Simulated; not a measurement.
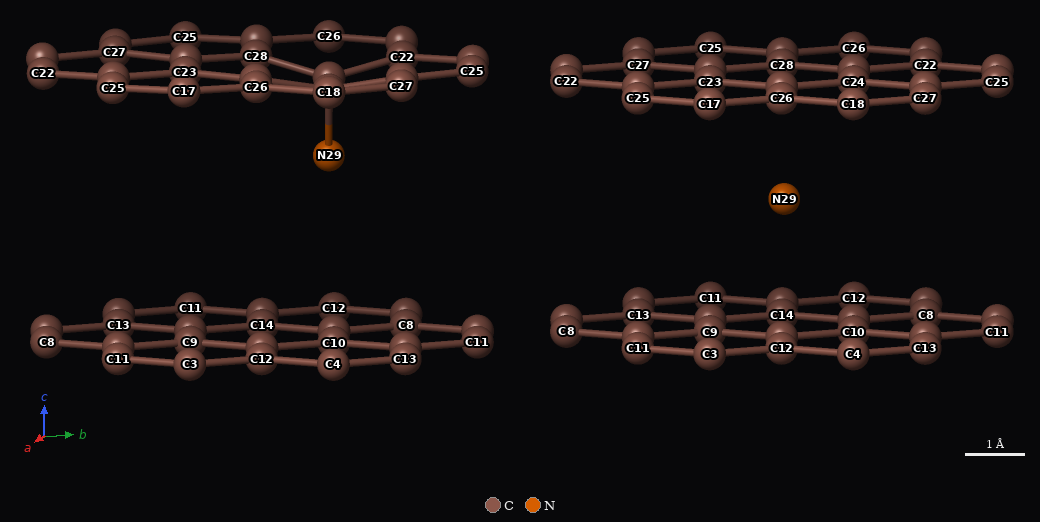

Two geometries of a defect cell of composition C$_{28}$N, drawn at one scale. One is the start of a relaxation, the other its converged end. A ball-and-stick model of the atoms within 5.0 Å of the atom that moves most (axes of the larger cell on standard axes (3 times the calculation's cell) (origin shifted)), seen slightly off an axis.

Theory: DFT PBE, scalar-relativistic, plane waves, PAW. Settings: plane-wave cutoff 420 eV; k-point mesh 4 × 4 × 4; occupations gaussian; smearing width 0.1 eV; no spin polarisation; atoms relaxed in a fixed cell; force threshold 0.02 eV/Å; at most 60 steps.

**Which geometry has the lower energy?**

The left one is the relaxed one. Case: N interstitial, charge +0, atoms relaxed. The atom that moves furthest is the N atom (1.34 Å in a general direction near [1 3 1]). By element the largest moves are N 1.34 Å, C 0.24 Å. The cell stays as it was. Among the contacts that change: C–N 2.545 → 1.459 Å, C–C 1.424 → 1.527 Å, C–C 1.424 → 1.460 Å, C–C 1.424 → 1.405 Å. New near contacts form, among them: C–N (2.54 → 1.46 Å), C–N (2.55 → 1.46 Å). Bond angles that change, for instance: C–C–C 120.0° → 117.9°. The energy falls by 3.041 eV per cell of the calculation in 11 geometry steps. The largest force component goes from 0.39 to 0.014 eV/Å. Cost: 8.8 min on 4 threads of Arm Neoverse V1, with other jobs on the host, peak memory 1.4 GiB.

Limits of the set-up: the cell has an odd number of electrons but was run without spin polarisation; the periodic images lie only 6.5 Å apart, so the values are limited by the cell's size.
